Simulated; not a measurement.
System: P, space group R-3m (No. 166).

Structure:
```cif
data_structure
_symmetry_space_group_name_H-M 'P 1'
_symmetry_Int_Tables_number 1
_cell_length_a 3.7102
_cell_length_b 3.7102
_cell_length_c 3.7102
_cell_angle_alpha 55.437
_cell_angle_beta 55.437
_cell_angle_gamma 55.437
_cell_volume 32.29
loop_
_atom_site_label
_atom_site_type_symbol
_atom_site_fract_x
_atom_site_fract_y
_atom_site_fract_z
_atom_site_occupancy
P1 P 0.22708 0.22708 0.22708 1
P2 P 0.77292 0.77292 0.77292 1
```

Method: periodic Kohn-Sham DFT of a crystal at fixed atoms, scaled to the stated factor times the given cell; pressure positive in compression. Level: r2SCAN.

- method: all-electron LAPW
- relativity: scalar
- k mesh: 14×14×14
- occupations: Fermi–Dirac
- smearing width: 0.05 eV
- basis error target: 0.25 (meV/atom)
- nucleus: Gaussian

V(given) is 16.14 Å³/atom.

Describe the result: the pressure against V/V(given). The V/V(given) takes the values 0.950, 0.975, 1.000, 1.025, 1.050.

The pressure falls from 6.008 GPa at V/V(given) 0.950 to −3.648 GPa at 1.050, and changes sign near 1.007. The volume at zero pressure from a fit of the pressures is 16.2 Å³/atom. The bulk modulus from that fit is 94.2 GPa.

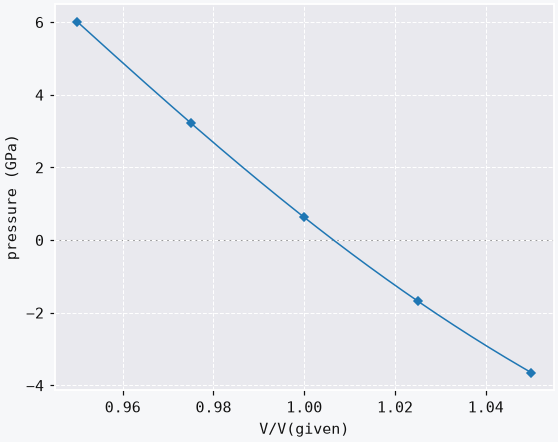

Caveats: the atomic fractions, and in a volume scan the shape, are frozen while scaling, which makes layered, chain and framework solids too stiff.

Time and hardware: 5 timed runs behind this (inputs of 2 atoms) took 42 to 74 s of wall time each (median 44 s), on one thread (processor not recorded). The program was a development build.
